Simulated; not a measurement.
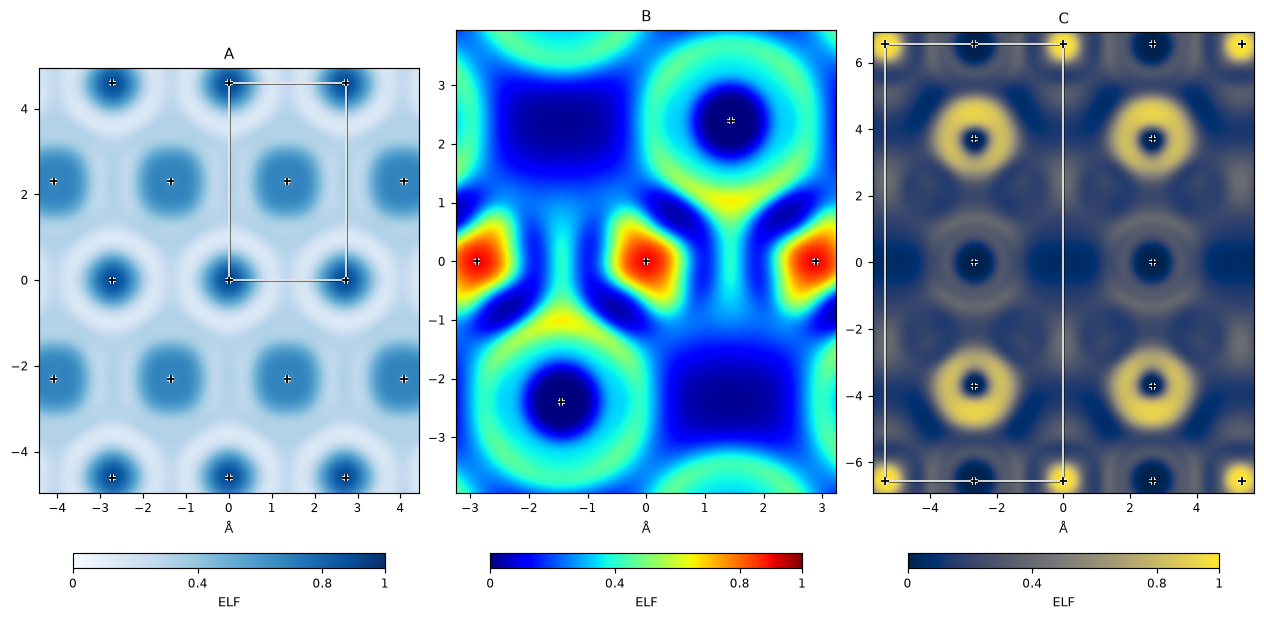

The electron localisation function of 3 systems, each on a plane through atoms (crosses mark nuclei in the plane).

Method: DFT PBE+U, scalar-relativistic, plane waves, PAW.

System 1: Co3Sn2S2, the (010) plane of the conventional cell. Space group R-3m; not relaxed (largest force 0.5 eV/Å); Hubbard U of 1 eV on Co d only; spin-polarised.

System 2: MnSb, the (110) plane of the conventional cell. Space group P6₃/mmc; computed pressure about −9 GPa in this cell; computed without spin polarisation; Hubbard U of 4 eV on Mn d only.

```
CELL_PARAMETERS angstrom
4.15000 0.00000 0.00000
-2.07500 3.59401 0.00000
0.00000 0.00000 5.78000
ATOMIC_POSITIONS crystal
Mn 0.00000 0.00000 0.00000
Mn 0.00000 0.00000 0.50000
Sb 0.33333 0.66667 0.25000
Sb 0.66667 0.33333 0.75000
```

System 3: FePt, the (011̄) plane of the conventional cell. Space group P4/mmm; computed pressure about 6 GPa in this cell; Hubbard U of 1 eV on Fe d only; spin-polarised.

```
CELL_PARAMETERS angstrom
2.72350 0.00000 0.00000
0.00000 2.72350 0.00000
0.00000 0.00000 3.72000
ATOMIC_POSITIONS crystal
Fe 0.00000 0.00000 0.00000
Pt 0.50000 0.50000 0.50000
```

Question: Match each panel to its system.

Answer: Panel A is system 3, FePt: the plane holds Fe and Pt. Fe–Pt (2.68 Å): the ELF is about 0.30 at the midpoint. Panel B is system 2, MnSb: the plane holds Mn and Sb. Mn–Sb (2.80 Å): the ELF reaches about 0.55 near the midpoint. Panel C is system 1, Co3Sn2S2: the plane holds Co, Sn and S. Sn–S (2.85 Å): the ELF peaks at about 0.90 in the valence shell of S, 0.8 Å from its nucleus, and drops to about 0.20 between the two atoms.

Run times: 3 timed runs behind this (PBE+U single point; inputs of 2 to 7 atoms) needed 12 s to 2.2 min of wall time each, on 2 to 4 threads of Arm Neoverse V1 or Arm Neoverse V2. Launch command of the longest: `dft run input.yaml --threads 2 --pin off --max-ram 6144MiB --backend cpu --events-out ev --progress --plain --runs-dir out`. The hosts were shared with other jobs. The program was a development build.
